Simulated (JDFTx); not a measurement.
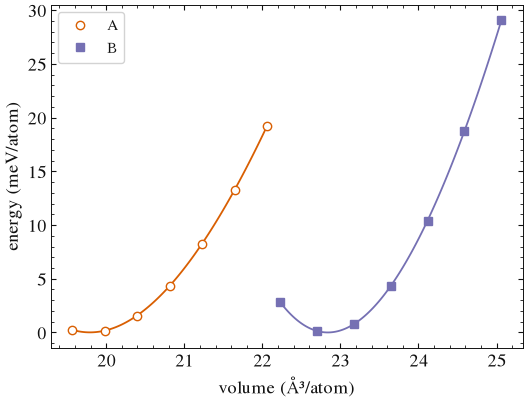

The figure compares two calculations of the energy against volume, each curve from its own zero. The first is for AgBr, space group Fm-3m (No. 225).

The cell holds 2 atoms.

Method: plane-wave DFT, no spin polarisation; energies at scaled volumes of the given cell, shape and fractions fixed, counted from the fit's minimum, third-order Birch-Murnaghan fit (JDFTx 1.7.0 (patched build)). Level: PBEsol.

| setting | value |
| --- | --- |
| k mesh | 8×8×8 |
| occupations | Fermi–Dirac |
| smearing width | 0.05 eV |
| potentials | PseudoDojo SR PBEsol 0.4.1 standard |
| wave cutoff | 1116 eV |
| density cutoff | 8925 eV |

In the second, Ag is replaced by Li on all its sites, which gives LiBr in the same structure. The second calculation uses wave cutoff 1006.821 eV.

Which of A and B is the second calculation, and what did the change do?

Answer. A. The equilibrium volume falls from 22.84 to 19.79 Å³/atom (−13 %) and the bulk modulus falls from 52.4 to 28.8 GPa (−45 %).

V0 and the bulk modulus come from third-order Birch–Murnaghan fits.
